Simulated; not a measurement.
## Run report: Ta2N, geometry relaxation (part 2 of 2)

The same run, continued: Ta2N (R-3m, 3 atoms in the cell); DFT r2SCAN, scalar-relativistic, plane waves, PAW, no spin polarisation; cutoff 500 eV, 18×18×18 k-mesh, Gaussian smearing of 0.1 eV. The structure was made by swapping elements on the sites of another compound; it need not be a known phase. It belongs to a series of runs on one base structure; here: Mo -> Ta on all its sites, cell and atoms relaxed.

Geometry of the input (Å; fractional positions):
```
1.4953  0.8633  5.1575
-1.4953  0.8633  5.1575
0.0000  -1.7266  5.1575
Ta 0.2462  0.2462  0.2462
Ta 0.7538  0.7538  0.7538
N  0.0000  0.0000  0.0000
```

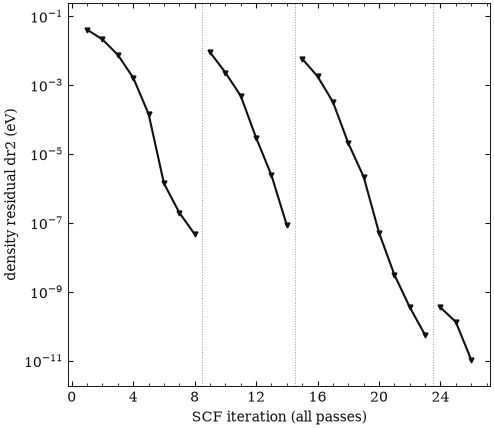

*Convergence of the self-consistent field: density residual dr2 against the SCF iteration. The dotted lines part the SCF passes of the relaxation: geometry steps, rejected trials and re-solves on a re-selected basis.*

The passes take 8, 6, 9 and 3 iterations.

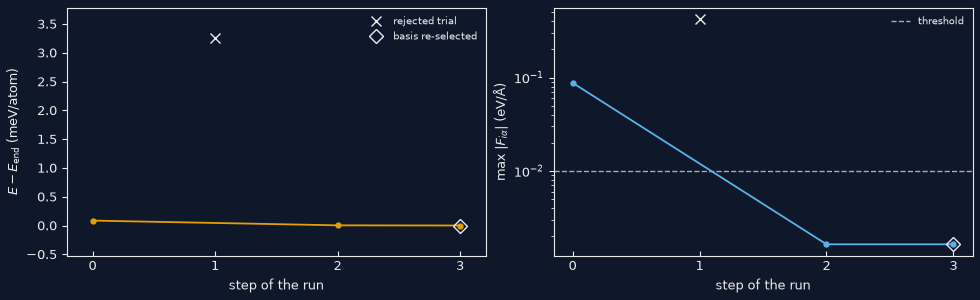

*Progress of the relaxation, step by step (the first geometry is step 0 here and step 1 in the log).*

No atom moves by more than 0.005 Å relative to the cell. Among the contacts that change: Ta1–Ta2 3.005 → 3.011 Å. The space group stays R-3m (No. 166). After 2 geometry steps the energy has fallen by 0.1 meV per atom. Largest force component: 0.088 eV/Å at the start, 0.0016 eV/Å at the end. Pressure: −0.05 GPa at the start and −0.08 GPa at the end. The line search rejected the trial step at point 1 (counted from 0) and went back. A last SCF at the same geometry on a re-selected plane-wave basis shifts the energy by next to nothing (0.0 meV per atom). (Atoms are counted from 1 in the order of the input.)

```
basis re-selected at this cell: Δ(F+E_penalty+E_count) = -9.151e-6 eV, ΔP = +0.000 GPa vs the last step (what re-selecting the basis moved, of the pressure what is left beyond the Pulay correction that the steps carried, after the strain that the cell walked since its last selection, with what the two solves' SCF thresholds leave and, on support functions, any second-order correction that the steps lacked; it is no measure of the basis error at this ecutwfc). This SCF's stress stands 9.41e-2 GPa from its target on what of the cell is left free (relax.cell.stress_tol is 1.00e-1 GPa) and its largest allowed force component is 1.64e-3 eV/Å (relax.f_tol is 1.00e-2 eV/Å): within both
SCF converged after 3 iterations
Free energy (F): -20275.991679 eV
Harris-Foulkes:  -20275.991679 eV  (|F-HF|=3.64e-12)
Internal energy: -20275.983729 eV  (E = F + TS)
E sigma→0 (E₀):  -20275.987704 eV
Entropy (-TS):   -0.007950 eV (-2.650 meV/atom)
Fermi energy:    19.509141 eV
--- Per-component energies (eV) ---
  E_band       = -194.089101
  E_kinetic    = 868.094630
  E_local      = -1204.382308  (includes V_loc(G=0)·N_el)
  E_nonlocal   = 73.620923
  E_hartree    = 416.306958
  E_xc         = -470.032584
  E_vxc        = -530.209964  (∫ρ·V_xc dr)
  E_paw        = -16974.966094  (= ΣΔE_a)
  E_vpaw       = -260.779896  (= ΣTr[D̂ρ^β])
  E_aug_tail   = 0.000186  (compensation charges beyond the density's cutoff)
  E_vtau       = 26.953436  (kinetic-family band-sum trace: ∫τ·v_τ [+ j·A + Jᵃ·Aᵃ] dr)
  E_ewald      = -2983.083315
  E_core_change = -1.542125  (= ΣΔE_core)
  E_smearing   = -0.007950  (= −TS)
  E_closure    = -0.000000  (closes the sum)
  Σ components = -20275.991679   (vs F -20275.991679, Δ=0.00e0)
--- Forces (eV/Å), atoms counted from 1 ---
  atom   1  Ta     0.00000000     0.00000000     0.00164291
  atom   2  Ta    -0.00000000    -0.00000000    -0.00164291
  atom   3  N      0.00000000     0.00000000    -0.00000000
  max |Σ_I F_I| component: 9.25e-18 eV/Å
--- Stress (GPa, compression-positive) ---
       -0.075821       0.000000       0.000000
        0.000000      -0.075821      -0.000000
        0.000000      -0.000000      -0.094126
  P = ⅓ Tr σ = -0.0819 GPa (-0.819 kbar)
--- Band table (eV; the first three rows and the last of 580) ---
  k-point 0: bands = ["-50.5018", "-50.4387", "-16.8636", "-16.0130", "-16.0130", "-15.9856", "-15.9306", "-15.9306", "1.5342", "11.1268", "14.2946", "14.2978", "14.2978", "18.6828", "19.4317", "19.4317", "20.0683", "21.9130", "21.9130", "22.0261"]
  k-point 1: bands = ["-50.4994", "-50.4373", "-16.8523", "-16.0432", "-16.0185", "-15.9836", "-15.9598", "-15.9372", "1.5715", "11.2079", "13.7782", "14.3031", "14.7875", "18.7464", "19.2338", "19.5110", "19.9289", "21.6119", "21.7409", "22.2676"]
  k-point 2: bands = ["-50.4924", "-50.4331", "-16.8192", "-16.1199", "-16.0430", "-16.0343", "-15.9879", "-15.9560", "1.6762", "11.4377", "13.2768", "14.3134", "15.2033", "18.7398", "18.9261", "19.5702", "19.7386", "21.3610", "21.6635", "22.5443"]
  k-point 579: bands = ["-50.4804", "-50.4603", "-16.4706", "-16.4090", "-15.9912", "-15.9912", "-15.9529", "-15.9529", "1.7444", "10.4073", "14.4342", "14.4342", "16.0239", "16.9246", "19.5098", "19.5098", "20.8502", "20.9730", "20.9730", "22.3658"]
--- Relaxed structure (3 steps of the walk, 2 accepted, 1 SCFs on fresh bases) ---
  F+E_penalty+E_count = -20275.99167911 eV   max|allowed force component| = 1.643e-3 eV/Å   (the final SCF, on the basis selected at the relaxed cell)
  cell:  # Å, volume = 39.9673 Å³
    - [1.4949416009852232, 0.8631049358679364, 5.162563246712449]
    - [-1.4949416009852232, 0.8631049358679364, 5.162563246712449]
    - [8.725475255129013e-34, -1.7262098713868297, 5.162563246770803]
  atoms:
    - { symbol: Ta, position: [0.24631263251339558, 0.24631263251339558, 0.24631263251339558] }
    - { symbol: Ta, position: [0.7536873674866044, 0.7536873674866044, 0.7536873674866045] }
    - { symbol: N, position: [-9.342998386755648e-21, -9.342998386755684e-21, -9.342998387424186e-21] }
```

### Trajectory as extended XYZ (Å, eV, eV/Å), 4 frames, from step=1 to step=4
```
3
Lattice="1.4953 0.8633 5.1575 -1.4953 0.8633 5.1575 0.0000 -1.7266 5.1575" Properties=species:S:1:pos:R:3:forces:R:3 step=1 energy=-20275.99142 pressure_GPa=-0.05
Ta    0.0000    0.0000    3.8087    0.0000   0.0000   0.0878
Ta    0.0000    0.0000   11.6638    0.0000   0.0000  -0.0878
N     0.0000    0.0000    0.0000    0.0000   0.0000   0.0000
3
Lattice="1.4952 0.8633 5.2027 -1.4952 0.8633 5.2027 0.0000 -1.7265 5.2027" Properties=species:S:1:pos:R:3:forces:R:3 step=2 energy=-20275.98189 pressure_GPa=-1.77 accepted=F
Ta    0.0000    0.0000    3.8576    0.0000   0.0000  -0.4258
Ta    0.0000    0.0000   11.7506    0.0000   0.0000   0.4258
N     0.0000    0.0000    0.0000    0.0000   0.0000   0.0000
3
Lattice="1.4949 0.8631 5.1626 -1.4949 0.8631 5.1626 0.0000 -1.7262 5.1626" Properties=species:S:1:pos:R:3:forces:R:3 step=3 energy=-20275.99167 pressure_GPa=-0.08
Ta    0.0000    0.0000    3.8148    0.0000   0.0000   0.0016
Ta    0.0000    0.0000   11.6729    0.0000   0.0000  -0.0016
N     0.0000    0.0000    0.0000    0.0000   0.0000   0.0000
3
Lattice="1.4949 0.8631 5.1626 -1.4949 0.8631 5.1626 0.0000 -1.7262 5.1626" Properties=species:S:1:pos:R:3:forces:R:3 step=4 energy=-20275.99168 pressure_GPa=-0.08
Ta    0.0000    0.0000    3.8148    0.0000   0.0000   0.0016
Ta    0.0000    0.0000   11.6729    0.0000   0.0000  -0.0016
N     0.0000    0.0000    0.0000    0.0000   0.0000   0.0000
```

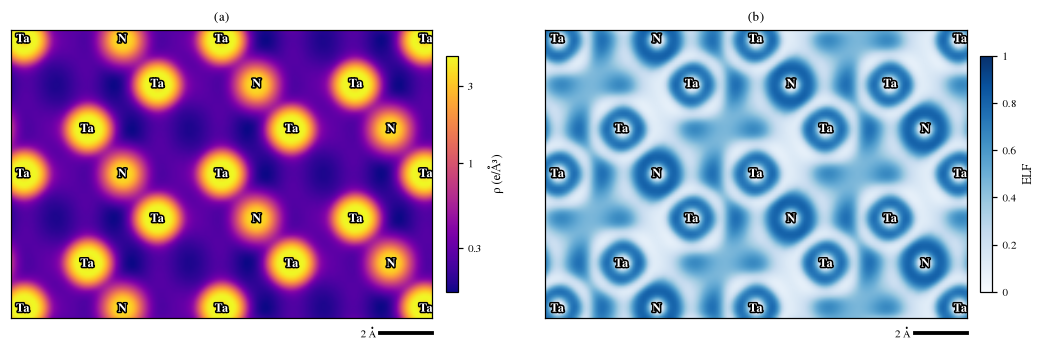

*(a) valence electron density; (b) ELF on the (110) plane of the conventional cell.*

Ta–N (2.19 Å): the density is about 0.56 e/Å³ at the midpoint; the ELF is about 0.20 at the midpoint (a polar contact without a shared pair, in a metal). Ta–Ta (3.01 Å): ρ at the midpoint is about 0.28 e/Å³; the ELF is about 0.40 at the midpoint (no shared electron pair). Away from the nuclei the density in this plane falls to 0.16 e/Å³ at its lowest.The strong features right at Ta lie inside the PAW spheres (semicore, d or f shells) and say nothing about bonding. In a PAW calculation such maps are meaningful between the atoms, not at the nuclei.

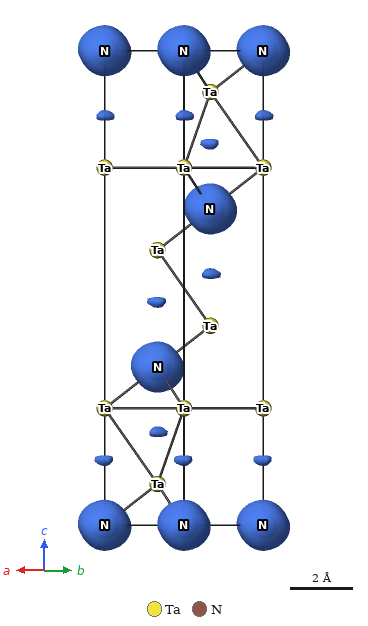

*Isosurface of the ELF at 0.7 (blue), seen along [110]. Only the valence region is drawn (cores and ρ < 0.01 e/Å³ removed). Sticks mark near contacts. The outline is the cell set on symmetry axes.*

Along the contacts the grid gives the following. Ta–N (2.19 Å): the ELF is about 0.20 at the midpoint; no shared pair; the contact is polar. Ta–Ta (2.99 Å): the ELF is about 0.25 at the midpoint; no shared electron pair.

Run time: the r2SCAN cell relaxation behind this (3 atoms in its input) needed 4.3 min (wall time) on one thread of Arm Neoverse V1, with a peak memory of 0.84 GiB. Command: `dft run input.yaml --threads 1 --pin off --max-ram 2560MiB --backend cpu --events-out ev --progress --plain --runs-dir out`. The host was shared, and the program was a development build.
